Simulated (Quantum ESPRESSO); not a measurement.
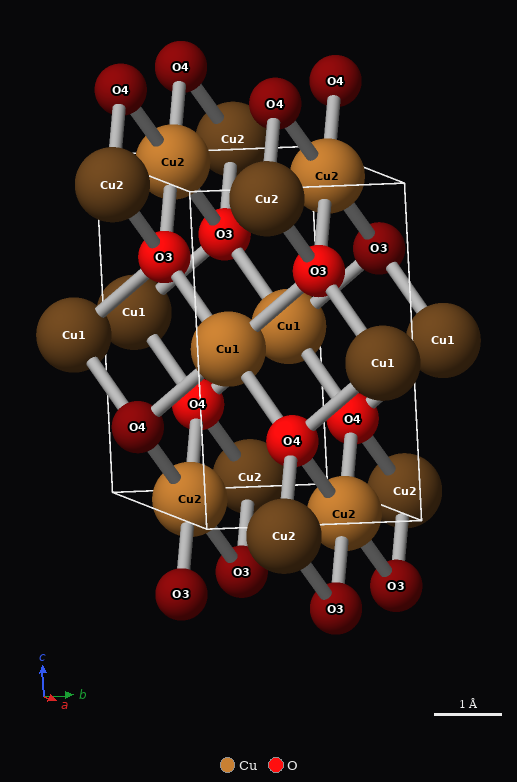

Fig. 1: The structure as given in the input (ball-and-stick view of the cell 2 times as large as that of the calculation, set on its symmetry axes, seen slightly off an axis; neighbours outside the cell are drawn fainter; atoms are numbered from 1 in the order of the input). An atom can appear more than once, as a periodic image. Near neighbours in the periodic cell (some may lie outside the picture): Cu has 4 O at 1.92 to 1.93 Å; O has 4 Cu at 1.92 to 1.93 Å.

**Run report: CuO, single-point calculation**

- system: CuO (C2/c, 4 atoms in the cell)
- method: Kohn-Sham DFT of a periodic cell, r2SCAN, SG15 PBE 1.2, no spin polarisation (Quantum ESPRESSO 7.5)

The structure derives from an entry of the Crystallography Open Database. The volume is scaled by 0.96.

What the program printed:
```
This program is part of the open-source Quantum ESPRESSO suite
     for quantum simulation of materials; please cite
         "P. Giannozzi et al., J. Phys.:Condens. Matter 21 395502 (2009);
         "P. Giannozzi et al., J. Phys.:Condens. Matter 29 465901 (2017);
         "P. Giannozzi et al., J. Chem. Phys. 152 154105 (2020);
          URL
     in publications or presentations arising from this work. More details at

     IMPORTANT: XC functional enforced from input :
     Exchange-correlation= R2SCAN
                           (   0   0   0   0   0 497 498)
     Any further DFT definition will be discarded
     Please, verify this is what you really want

     K-points division:     npool     =       2
     Subspace diagonalization in iterative solution of the eigenvalue problem:
     a serial algorithm will be used

     G-vector sticks info
     --------------------
     sticks:   dense  smooth     PW     G-vecs:    dense   smooth      PW
     Sum         785     785    229                29247    29247    4747

     Using Slab Decomposition

     bravais-lattice index     =            0
     lattice parameter (alat)  =       5.4070  a.u.
     unit-cell volume          =     262.6338 (a.u.)^3
     number of atoms/cell      =            4
     number of atomic types    =            2
     number of electrons       =        50.00
     number of Kohn-Sham states=           34
     kinetic-energy cutoff     =      88.0000  Ry
     charge density cutoff     =     352.0000  Ry
     scf convergence threshold =      1.0E-08
     mixing beta               =       0.5000
     number of iterations used =            8  plain     mixing
     Exchange-correlation= R2SCAN
                           (   0   0   0   0   0 497 498)

     celldm(1)=   5.407043  celldm(2)=   0.000000  celldm(3)=   0.000000
     celldm(4)=   0.000000  celldm(5)=   0.000000  celldm(6)=   0.000000

     crystal axes: (cart. coord. in units of alat)
               a(1) = (   0.807400  -0.590005   0.000000 )
               a(2) = (   0.807400   0.590005   0.000000 )
               a(3) = (  -0.293064   0.000000   1.743802 )

     reciprocal axes: (cart. coord. in units 2 pi/alat)
               b(1) = (  0.619272 -0.847451  0.104075 )
               b(2) = (  0.619272  0.847451  0.104075 )
               b(3) = ( -0.000000  0.000000  0.573460 )

     PseudoPot. # 1 for Cu read from file:
     Cu_ONCV_PBE-1.2.upf
     Pseudo is Norm-conserving, Zval = 19.0
     Generated using ONCVPSP code by D. R. Hamann
     Using radial grid of  602 points,  6 beta functions with:
                l(1) =   0
                l(2) =   0
                l(3) =   1
                l(4) =   1
                l(5) =   2
                l(6) =   2

     PseudoPot. # 2 for O  read from file:
     O_ONCV_PBE-1.2.upf
     Pseudo is Norm-conserving, Zval =  6.0
     Generated using ONCVPSP code by D. R. Hamann
     Using radial grid of  602 points,  4 beta functions with:
                l(1) =   0
                l(2) =   0
                l(3) =   1
                l(4) =   1

     atomic species   valence    mass     pseudopotential
     Cu               19.00    63.54600     Cu( 1.00)
     O                 6.00    15.99900     O ( 1.00)

     No symmetry found

   Cartesian axes

     site n.     atom                  positions (alat units)
         1        Cu     tau(   1) = (   0.2571678  -0.2950025   0.8719008  )
         2        Cu     tau(   2) = (   0.4036998   0.2950025   0.0000000  )
         3        O      tau(   3) = (   0.5876017   0.0962888   1.3078513  )
         4        O      tau(   4) = (   0.7341337  -0.0962888   0.4359504  )

     number of k points=    20  Fermi-Dirac smearing, width (Ry)=  0.0037
                       cart. coord. in units 2pi/alat
        k(    1) = (   0.0000000   0.0000000   0.0000000), wk =   0.0625000
        k(    2) = (   0.0000000   0.0000000  -0.2867299), wk =   0.0625000
        k(    3) = (   0.1548180   0.2118626   0.0260188), wk =   0.1250000
        k(    4) = (   0.1548180   0.2118626  -0.2607111), wk =   0.1250000
        k(    5) = (  -0.3096360  -0.4237253  -0.0520375), wk =   0.0625000
        k(    6) = (  -0.3096360  -0.4237253  -0.3387674), wk =   0.0625000
        k(    7) = (   0.1548180  -0.2118626   0.0260188), wk =   0.1250000
        k(    8) = (   0.1548180  -0.2118626  -0.2607111), wk =   0.1250000
        k(    9) = (   0.3096360   0.0000000   0.0520375), wk =   0.1250000
        k(   10) = (   0.3096360   0.0000000  -0.2346923), wk =   0.1250000
        k(   11) = (  -0.1548180  -0.6355879  -0.0260188), wk =   0.1250000
        k(   12) = (  -0.1548180  -0.6355879  -0.3127486), wk =   0.1250000
        k(   13) = (   0.0000000  -0.4237253   0.0000000), wk =   0.1250000
        k(   14) = (   0.0000000  -0.4237253  -0.2867299), wk =   0.1250000
        k(   15) = (  -0.3096360   0.4237253  -0.0520375), wk =   0.0625000
        k(   16) = (  -0.3096360   0.4237253  -0.3387674), wk =   0.0625000
        k(   17) = (  -0.1548180   0.6355879  -0.0260188), wk =   0.1250000
        k(   18) = (  -0.1548180   0.6355879  -0.3127486), wk =   0.1250000
        k(   19) = (  -0.6192720   0.0000000  -0.1040751), wk =   0.0625000
        k(   20) = (  -0.6192720   0.0000000  -0.3908049), wk =   0.0625000

     Dense  grid:    29247 G-vectors     FFT dimensions: (  36,  36,  60)

     WARNING: libxc functional with ID  497 depends
      on external parameters: check the user_guide of
      QE if you need to modify them or to check their
      default values.

     WARNING: libxc functional with ID  498 depends
      on external parameters: check the user_guide of
      QE if you need to modify them or to check their
      default values.

     Initial potential from superposition of free atoms

     starting charge      49.9448, renormalised to      50.0000
     Starting wfcs are random

     Self-consistent Calculation

     iteration #  1     ecut=    88.00 Ry     beta= 0.50
     Davidson diagonalization with overlap
     ethr =  1.00E-02,  avg # of iterations = 10.5

     total energy              =    -794.15056767 Ry
     estimated scf accuracy    <     424.80519445 Ry

     iteration #  2     ecut=    88.00 Ry     beta= 0.50
     Davidson diagonalization with overlap
     ethr =  1.00E-02,  avg # of iterations =  1.0

     total energy              =    -794.24144934 Ry
     estimated scf accuracy    <     101.55244392 Ry

     iteration #  3     ecut=    88.00 Ry     beta= 0.50
     Davidson diagonalization with overlap
     ethr =  1.00E-02,  avg # of iterations =  1.0

     total energy              =    -794.21366366 Ry
     estimated scf accuracy    <       8.49993983 Ry

     iteration #  4     ecut=    88.00 Ry     beta= 0.50
     Davidson diagonalization with overlap
     ethr =  1.00E-02,  avg # of iterations =  1.0

     total energy              =    -794.28766555 Ry
     estimated scf accuracy    <       0.11911947 Ry

     iteration #  5     ecut=    88.00 Ry     beta= 0.50
     Davidson diagonalization with overlap
     ethr =  2.38E-04,  avg # of iterations =  1.0

     total energy              =    -794.28589037 Ry
     estimated scf accuracy    <       1.28287817 Ry

     iteration #  6     ecut=    88.00 Ry     beta= 0.50
     Davidson diagonalization with overlap
     ethr =  2.38E-04,  avg # of iterations =  1.0

     total energy              =    -794.29116345 Ry
     estimated scf accuracy    <       0.01641063 Ry

     iteration #  7     ecut=    88.00 Ry     beta= 0.50
     Davidson diagonalization with overlap
     ethr =  3.28E-05,  avg # of iterations =  1.1

     total energy              =    -794.29112828 Ry
     estimated scf accuracy    <       0.01439757 Ry

     iteration #  8     ecut=    88.00 Ry     beta= 0.50
     Davidson diagonalization with overlap
     ethr =  2.88E-05,  avg # of iterations =  1.3

     total energy              =    -794.29112826 Ry
     estimated scf accuracy    <       0.00943995 Ry

     iteration #  9     ecut=    88.00 Ry     beta= 0.50
     Davidson diagonalization with overlap
     ethr =  1.89E-05,  avg # of iterations =  1.1

     total energy              =    -794.29116065 Ry
     estimated scf accuracy    <       0.00079026 Ry

     iteration # 10     ecut=    88.00 Ry     beta= 0.50
     Davidson diagonalization with overlap
     ethr =  1.58E-06,  avg # of iterations =  2.4

     total energy              =    -794.29116247 Ry
     estimated scf accuracy    <       0.00035398 Ry

     iteration # 11     ecut=    88.00 Ry     beta= 0.50
     Davidson diagonalization with overlap
     ethr =  7.08E-07,  avg # of iterations =  1.0

     total energy              =    -794.29116176 Ry
     estimated scf accuracy    <       0.00024713 Ry

     iteration # 12     ecut=    88.00 Ry     beta= 0.50
     Davidson diagonalization with overlap
     ethr =  4.94E-07,  avg # of iterations =  1.0

     total energy              =    -794.29116220 Ry
     estimated scf accuracy    <       0.00002366 Ry

     iteration # 13     ecut=    88.00 Ry     beta= 0.50
     Davidson diagonalization with overlap
     ethr =  4.73E-08,  avg # of iterations =  1.0

     total energy              =    -794.29116217 Ry
     estimated scf accuracy    <       0.00000759 Ry

     iteration # 14     ecut=    88.00 Ry     beta= 0.50
     Davidson diagonalization with overlap
     ethr =  1.52E-08,  avg # of iterations =  1.0

     total energy              =    -794.29116219 Ry
     estimated scf accuracy    <       0.00000108 Ry

     iteration # 15     ecut=    88.00 Ry     beta= 0.50
     Davidson diagonalization with overlap
     ethr =  2.17E-09,  avg # of iterations =  1.0

     total energy              =    -794.29116219 Ry
     estimated scf accuracy    <       0.00000009 Ry

     iteration # 16     ecut=    88.00 Ry     beta= 0.50
     Davidson diagonalization with overlap
     ethr =  1.80E-10,  avg # of iterations =  1.0

     End of self-consistent calculation

          k = 0.0000 0.0000 0.0000 (  3647 PWs)   bands (ev):

  -103.0988-103.0980 -59.5426 -59.5424 -59.5055 -59.4947 -59.0489 -59.0482
    -8.3456  -6.9819   4.5187   7.1508   7.5656   9.6418   9.7626   9.8147
     9.8869   9.9760  10.2789  10.3474  10.5950  10.7596  10.8377  11.3840
    13.4371  14.2368  15.4690  19.9506  22.3667  27.7226  30.0500  30.7547
    31.0407  31.7410

          k = 0.0000 0.0000-0.2867 (  3656 PWs)   bands (ev):

  -103.0984-103.0984 -59.5425 -59.5425 -59.5001 -59.5001 -59.0485 -59.0485
    -7.7263  -7.7263   6.6916   6.6916   7.5730   7.5730   8.7971   8.7971
    10.2423  10.2424  10.5788  10.5789  10.7975  10.7975  11.5314  11.5314
    13.4699  13.4699  17.7790  17.7790  25.9545  25.9545  28.7265  28.7265
    31.8171  31.8172

          k = 0.1548 0.2119 0.0260 (  3663 PWs)   bands (ev):

  -103.0982-103.0977 -59.5503 -59.5428 -59.5036 -59.4959 -59.0543 -59.0483
    -7.9681  -6.8710   5.1253   6.9947   7.0453   7.5447   8.9158   9.2199
    10.0616  10.3131  10.5779  10.7484  10.7988  11.1971  11.2155  11.3973
    13.1138  13.8509  17.4758  20.7971  22.2500  24.2759  27.8266  28.9093
    30.8222  31.8659

          k = 0.1548 0.2119-0.2607 (  3649 PWs)   bands (ev):

  -103.0980-103.0979 -59.5505 -59.5427 -59.5003 -59.4992 -59.0543 -59.0483
    -7.5307  -7.3873   6.0602   6.7924   7.3701   7.4978   7.8767   9.1109
    10.1152  10.3164  10.5880  10.6266  10.9260  11.1438  11.4008  11.6150
    12.3295  13.7266  18.7907  19.3653  24.6163  24.7862  26.3037  27.8554
    30.7278  31.9812

          k =-0.3096-0.4237-0.0520 (  3652 PWs)   bands (ev):

  -103.0976-103.0975 -59.5581 -59.5430 -59.5003 -59.4985 -59.0599 -59.0482
    -7.5446  -6.7583   5.4778   5.7424   6.9837   7.5769   8.3007   8.4919
    10.4060  10.4164  10.6508  10.6848  10.9534  11.4358  11.5386  11.6586
    13.2398  13.4806  18.7231  20.3866  21.0567  25.4580  25.5424  27.1880
    30.0782  31.2543

          k =-0.3096-0.4237-0.3388 (  3646 PWs)   bands (ev):

  -103.0976-103.0974 -59.5584 -59.5430 -59.5003 -59.4983 -59.0599 -59.0482
    -7.3057  -7.0349   5.4001   6.5823   6.6058   7.2106   8.3439   9.7545
     9.7873  10.2645  10.5843  10.6682  10.7592  10.8372  11.3202  11.4655
    13.1380  14.0167  18.9719  20.6379  22.1144  22.8865  27.2710  28.5991
    29.4897  31.1018

          k = 0.1548-0.2119 0.0260 (  3663 PWs)   bands (ev):

  -103.0982-103.0977 -59.5503 -59.5428 -59.5036 -59.4959 -59.0542 -59.0484
    -7.9681  -6.8710   5.1253   6.9947   7.0453   7.5447   8.9158   9.2199
    10.0616  10.3131  10.5779  10.7484  10.7988  11.1971  11.2155  11.3973
    13.1137  13.8509  17.4758  20.7971  22.2500  24.2759  27.8266  28.9093
    30.8222  31.8659

          k = 0.1548-0.2119-0.2607 (  3649 PWs)   bands (ev):

  -103.0980-103.0979 -59.5505 -59.5427 -59.5003 -59.4992 -59.0543 -59.0483
    -7.5307  -7.3873   6.0602   6.7924   7.3701   7.4978   7.8767   9.1108
    10.1152  10.3164  10.5880  10.6266  10.9260  11.1438  11.4008  11.6150
    12.3295  13.7266  18.7907  19.3653  24.6163  24.7862  26.3037  27.8554
    30.7278  31.9812

          k = 0.3096 0.0000 0.0520 (  3674 PWs)   bands (ev):

  -103.0979-103.0972 -59.5515 -59.5488 -59.5039 -59.4951 -59.0543 -59.0523
    -7.7344  -6.8376   5.5681   6.9649   7.3122   7.5378   7.7628   9.1181
    10.2740  10.2786  10.5292  10.7195  10.7531  11.1592  11.2655  11.7724
    12.7705  13.6183  17.8113  20.9100  22.9080  24.0107  27.5074  29.6936
    29.8979  29.9563

          k = 0.3096 0.0000-0.2347 (  3667 PWs)   bands (ev):

  -103.0977-103.0975 -59.5512 -59.5492 -59.5001 -59.4989 -59.0539 -59.0527
    -7.3885  -7.2341   6.2635   6.2862   7.4813   7.6997   8.2693   8.6569
    10.2201  10.3176  10.4272  10.6507  11.0323  11.1523  11.3283  11.3412
    12.3941  13.2156  19.1011  19.3760  24.5143  26.0821  26.6015  27.4269
    30.3826  30.6267

          k =-0.1548-0.6356-0.0260 (  3667 PWs)   bands (ev):

  -103.0973-103.0970 -59.5584 -59.5501 -59.5015 -59.4967 -59.0592 -59.0529
    -7.3016  -6.7225   5.6889   6.2043   7.1719   7.3420   7.5762   8.4656
    10.4154  10.5459  10.5951  10.6571  11.0105  11.0763  11.3730  11.8954
    12.2607  13.9741  19.1218  20.1987  22.5686  23.7485  25.7619  27.0774
    28.6012  31.0367

          k =-0.1548-0.6356-0.3127 (  3675 PWs)   bands (ev):

  -103.0972-103.0971 -59.5582 -59.5504 -59.4997 -59.4984 -59.0590 -59.0531
    -7.1019  -6.9440   5.8957   6.6001   6.8277   7.0717   7.6733   8.5681
    10.3822  10.4465  10.5513  10.7178  10.9045  11.1249  11.3804  11.6592
    12.7579  13.3200  19.2669  20.1947  23.2282  23.4817  26.8531  27.5384
    28.6329  30.1286

          k = 0.0000-0.4237 0.0000 (  3664 PWs)   bands (ev):

  -103.0976-103.0974 -59.5517 -59.5494 -59.5004 -59.4984 -59.0547 -59.0534
    -7.5665  -6.7557   5.7593   6.6525   6.8760   7.1922   7.3235   8.9657
    10.3252  10.6274  10.6872  10.7316  10.9896  11.0577  11.3545  11.4877
    12.3641  13.9905  19.3465  20.2226  23.6622  24.0977  24.6208  27.7742
    28.0340  31.1169

          k = 0.0000-0.4237-0.2867 (  3650 PWs)   bands (ev):

  -103.0975-103.0975 -59.5507 -59.5507 -59.4993 -59.4993 -59.0541 -59.0541
    -7.1831  -7.1831   6.3626   6.3626   7.0351   7.0351   7.9652   7.9652
    10.4449  10.4450  10.6656  10.6656  11.1685  11.1685  11.5564  11.5565
    12.7591  12.7591  19.8439  19.8439  24.0945  24.0945  26.6089  26.6089
    29.4695  29.4695

          k =-0.3096 0.4237-0.0520 (  3652 PWs)   bands (ev):

  -103.0976-103.0975 -59.5582 -59.5430 -59.5003 -59.4985 -59.0599 -59.0482
    -7.5446  -6.7583   5.4778   5.7424   6.9837   7.5769   8.3007   8.4919
    10.4060  10.4165  10.6508  10.6848  10.9534  11.4358  11.5386  11.6586
    13.2398  13.4806  18.7231  20.3866  21.0567  25.4580  25.5424  27.1880
    30.0782  31.2543

          k =-0.3096 0.4237-0.3388 (  3646 PWs)   bands (ev):

  -103.0976-103.0974 -59.5584 -59.5430 -59.5003 -59.4983 -59.0599 -59.0482
    -7.3057  -7.0349   5.4001   6.5823   6.6058   7.2106   8.3439   9.7545
     9.7873  10.2645  10.5843  10.6682  10.7591  10.8372  11.3202  11.4655
    13.1380  14.0167  18.9719  20.6379  22.1144  22.8865  27.2710  28.5991
    29.4897  31.1018

          k =-0.1548 0.6356-0.0260 (  3667 PWs)   bands (ev):

  -103.0973-103.0970 -59.5584 -59.5501 -59.5015 -59.4967 -59.0592 -59.0529
    -7.3016  -6.7225   5.6889   6.2044   7.1719   7.3420   7.5762   8.4656
    10.4154  10.5459  10.5951  10.6571  11.0105  11.0763  11.3730  11.8954
    12.2607  13.9741  19.1218  20.1987  22.5686  23.7485  25.7619  27.0774
    28.6012  31.0367

          k =-0.1548 0.6356-0.3127 (  3675 PWs)   bands (ev):

  -103.0972-103.0971 -59.5582 -59.5504 -59.4996 -59.4984 -59.0590 -59.0531
    -7.1019  -6.9440   5.8957   6.6001   6.8277   7.0717   7.6733   8.5681
    10.3822  10.4465  10.5513  10.7178  10.9045  11.1249  11.3804  11.6592
    12.7579  13.3200  19.2669  20.1947  23.2282  23.4817  26.8531  27.5384
    28.6329  30.1287

          k =-0.6193 0.0000-0.1041 (  3656 PWs)   bands (ev):

  -103.0969-103.0965 -59.5604 -59.5556 -59.5021 -59.4954 -59.0597 -59.0564
    -7.0332  -6.6885   5.2620   6.6901   6.7507   7.3098   8.1206   8.9506
     9.7645  10.3531  10.6714  10.6846  10.8488  10.8783  11.4317  11.8618
    12.4985  14.3764  17.0508  21.2152  22.5571  24.4805  25.3680  26.9625
    28.6127  29.3306

          k =-0.6193 0.0000-0.3908 (  3692 PWs)   bands (ev):

  -103.0967-103.0967 -59.5580 -59.5580 -59.4987 -59.4987 -59.0581 -59.0581
    -6.8664  -6.8664   6.1645   6.1645   7.1240   7.1240   7.7344   7.7344
    10.2660  10.2660  10.7049  10.7050  11.3757  11.3757  11.7725  11.7725
    12.7929  12.7929  19.0207  19.0207  23.3065  23.3065  27.3272  27.3272
    30.5651  30.5651

     the Fermi energy is    13.2055 ev

!    total energy              =    -794.29116219 Ry
     estimated scf accuracy    <          8.0E-10 Ry
     smearing contrib. (-TS)   =      -0.00153743 Ry
     internal energy E=F+TS    =    -794.28962477 Ry

     The total energy is F=E-TS. E is the sum of the following terms:
     one-electron contribution =    -464.31520422 Ry
     hartree contribution      =     258.09274795 Ry
     xc contribution           =     -84.08685575 Ry
     ewald contribution        =    -503.98031274 Ry

     convergence has been achieved in  16 iterations

     Computing stress (Cartesian axis) and pressure

          total   stress  (Ry/bohr**3)                   (kbar)     P=       69.96
   0.00047830   0.00000004  -0.00006770           70.36        0.01       -9.96
   0.00000004   0.00046219   0.00000002            0.01       67.99        0.00
  -0.00006770   0.00000002   0.00048624           -9.96        0.00       71.53

=------------------------------------------------------------------------------=
   JOB DONE.
=------------------------------------------------------------------------------=
```

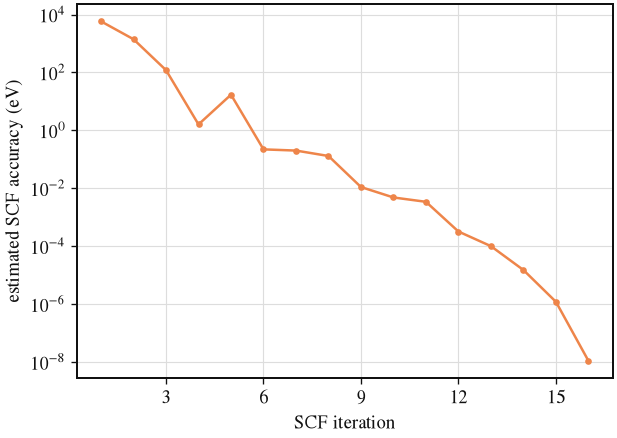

Fig. 2: Convergence of the self-consistent field: estimated SCF accuracy against the iteration. The field takes 16 iterations in all.

The run was set up as follows.

Input:
```
&CONTROL
  calculation = 'scf'
  prefix = 'pwscf'
  outdir = './tmp'
  pseudo_dir = './pseudo'
  tstress = .true.
  disk_io = 'nowf'
/
&SYSTEM
  ibrav = 0
  nat = 4
  ntyp = 2
  ecutwfc = 88
  nbnd = 34
  input_dft = 'r2scan'
  occupations = 'smearing'
  smearing = 'fd'
  degauss = 0.00367493
  nosym = .true.
  nr1 = 36
  nr2 = 36
  nr3 = 60
/
&ELECTRONS
  conv_thr = 1d-08
  electron_maxstep = 120
  mixing_beta = 0.5
/
ATOMIC_SPECIES
Cu    63.5460 Cu_ONCV_PBE-1.2.upf
O     15.9990 O_ONCV_PBE-1.2.upf
CELL_PARAMETERS angstrom
   2.3101994985   -1.6881714891    0.0000000000
   2.3101994985    1.6881714891    0.0000000000
  -0.8385391614    0.0000000000    4.9895114286
ATOMIC_POSITIONS crystal
Cu     0.5000000000    0.0000000000    0.5000000000
Cu     0.0000000000    0.5000000000    0.0000000000
O      0.4184000000    0.5816000000    0.7500000000
O      0.5816000000    0.4184000000    0.2500000000
K_POINTS automatic
4 4 2 0 0 0
```

Launch command:
```bash
OMP_NUM_THREADS=1 mpirun -n 2 pw.x -nk 2 -in pw.in > pw.out
```

Key numbers:

```tsv
quantity	value
outcome	converged
space group (tolerance 0.01 Å)	C2/c (15)
electrons treated	50
free energy	−10806.8818 eV
Fermi energy	13.205 eV
gap on the k-point mesh	none (metallic)
pressure	7.00 GPa
hardware	2 threads of AMD EPYC (Zen 5), 16 GiB of memory available, shared host
wall time	28 s (CPU time 56 s)
peak memory	0.22 GiB
```

Further notes kept with the run: potentials made for another functional. Points of doubt noted for this run: coarse mesh; potentials made for another functional. The run has no spin polarisation, so a magnetic state may lie lower. The k-point mesh is coarse for a cell of this size, so the results may not be converged.
